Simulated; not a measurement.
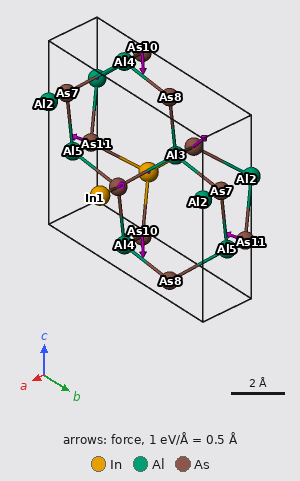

Starting geometry of a defect cell of composition Al₄InAs₆ with the computed forces as purple arrows. Style: ball-and-stick. Shown: the cell of the calculation, slightly off an axis.

Case: In on a Al site beside a Al vacancy, charge +0, atoms relaxed.

Computed with DFT PBE, scalar-relativistic, plane waves, PAW. Settings: plane-wave cutoff 420 eV; k-point mesh 2 × 3 × 3; occupations gaussian; smearing width 0.02 eV; mesh shifted by (0.5, 0, 0); collinear spin; atoms relaxed in a fixed cell; force threshold 0.02 eV/Å; at most 60 steps.

Is this structure relaxed? If not, where do the atoms go?

Answer. It isn't relaxed: the largest force vector, on As atoms, is 1.73 eV/Å. The final displacements follow the starting forces only in part (cosine between the two patterns 0.77). Over 4 geometry steps the energy falls by 0.827 eV per cell of the calculation. Largest force component: 1.6 eV/Å at the start, 0.0067 eV/Å at the end. The largest moves, 0.38 Å, are those of As atoms. Largest moves by element: As 0.38 Å, Al 0.09 Å, In 0.04 Å. The cell doesn't change. Some distances before and after: As–In 2.478 → 2.762 Å, As–In 2.488 → 2.700 Å, Al–As 2.478 → 2.551 Å, Al–As 2.478 → 2.495 Å. Among the angles between lasting bonds that change: In–As–Al 109.3° → 99.0°, In–As–Al 109.6° → 100.8°, Al–As–Al 109.3° → 104.0°. The run took 51 s on 4 threads of Arm Neoverse V1, with other jobs on the host, peak memory 0.8 GiB.

Limits of the set-up: the k-point mesh may be coarse for a cell with partly filled bands; the periodic images lie only 6.6 Å apart, so the values are limited by the cell's size.
